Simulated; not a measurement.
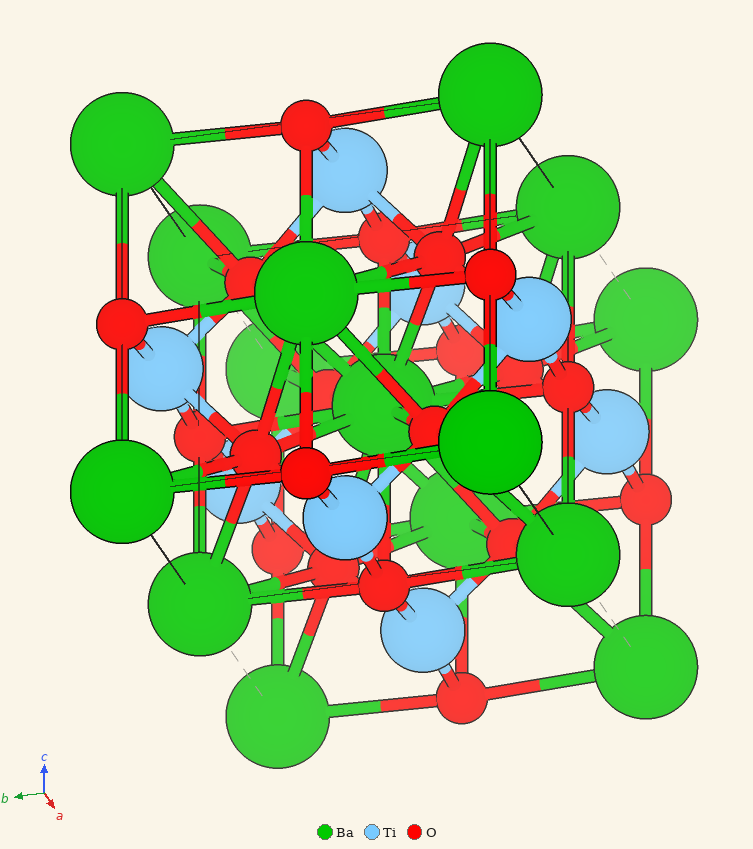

Ball-and-stick drawing of the structure, looking from a general direction. The solid frame is a single conventional unit cell within a 2×1×1 block.

BaTiO3, space group Amm2 (No. 38), a = 3.96 Å, b = 5.72 Å, c = 5.75 Å, α = 90.00°, β = 90.00°, γ = 90.00°.

Computational set-up: DFT, r2SCAN, plane waves, PAW, a basis cut at 500 eV, k-points about 0.26 Å⁻¹ apart, no spin polarisation.

What is the band gap, if any?

Answer. A semiconductor at this level, with a gap of 2.66 eV, indirect; the smallest direct gap is 3.10 eV.

How strongly do the electrons screen (ε∞)?

Answer. ε∞ averages 5.3.

Provenance: a structure listed in the Materials Project. Earlier steps of the study may have refined or changed the cell and positions. An electronic-structure calculation with the program was run on it.

Cost: the run behind this (5 atoms in its input) took 2.1 min on 2 threads of AMD EPYC 7R13 (Zen 3), with a peak memory of 1.7 GiB. The host was shared, so the time is rough. The program was a development build.
